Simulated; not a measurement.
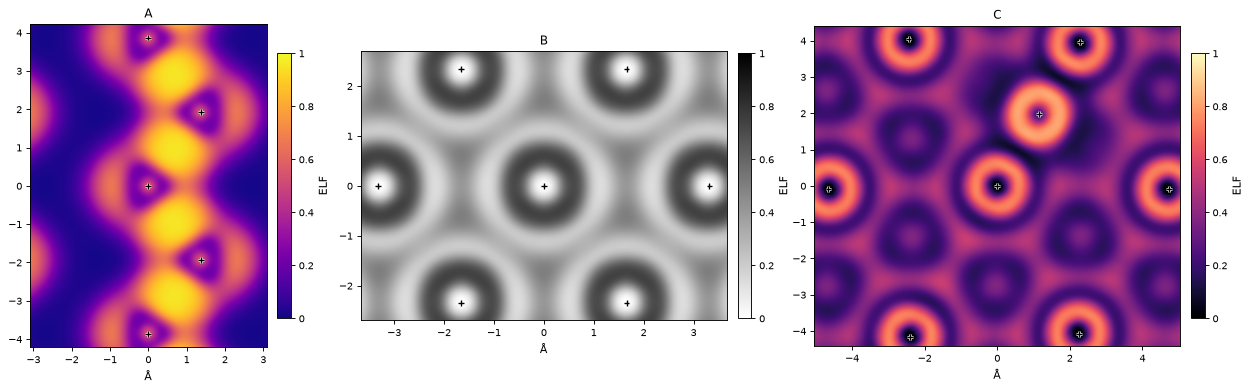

The electron localisation function of 3 systems, each on a plane through atoms (crosses mark nuclei in the plane).

The calculation used DFT PBE, scalar-relativistic, plane waves, PAW.

System 1: Ta, the (101) plane of the conventional cell. Space group Im-3m; computed without spin polarisation.

```
CELL_PARAMETERS angstrom
3.31879 0.00000 0.00000
0.00000 3.31879 0.00000
0.00000 0.00000 3.31879
ATOMIC_POSITIONS crystal
Ta 0.00000 0.00000 0.00000
Ta 0.50000 0.50000 0.50000
```

System 2: Si, the (011) plane of the conventional cell. Space group Fd-3m.

```xyz
8
Lattice="5.4697 0.0000 0.0000 0.0000 5.4697 0.0000 0.0000 0.0000 5.4697" Properties=species:S:1:pos:R:3 pbc="T T T"
Si    1.3674    1.3674    1.3674
Si    4.1023    4.1023    1.3674
Si    4.1023    1.3674    4.1023
Si    1.3674    4.1023    4.1023
Si    0.0000    0.0000    0.0000
Si    2.7348    2.7348    0.0000
Si    2.7348    0.0000    2.7348
Si    0.0000    2.7348    2.7348
```

System 3: Ta32O (cell with a defect), the (010) plane of the calculation cell. 

> Match each panel to its system.

Panel A is system 2, Si: the plane holds Si. Si–Si (2.37 Å): the ELF peaks at about 0.95 between the atoms: a covalent bond. Panel B is system 1, Ta: the plane holds Ta. Ta–Ta (2.87 Å): the ELF is about 0.30 at the midpoint; no shared electron pair shows on this line. Panel C is system 3, Ta32O: the plane holds Ta and O. Ta–O (2.29 Å): the ELF peaks at about 0.80 in the valence shell of O, 0.6 Å from its nucleus, and drops to about 0.05 between the two atoms: no shared electron pair shows on this line.

Wall time of the runs: PBE cell relaxation (2 runs), 1.9 to 13 s each on 1 to 2 threads; PBE relaxation (33 atoms), 26 min on 8 threads. They ran on various AMD EPYC, Arm Neoverse and Intel Xeon processors. Launch command of the longest: `dft run input.yaml --threads 8 --pin off --max-ram 22528MiB --backend cpu --events-out ev --progress --plain --runs-dir out`. The times give a sense of scale, and aren't a controlled comparison. The hosts were shared, so the times are rough. The program was a development build.
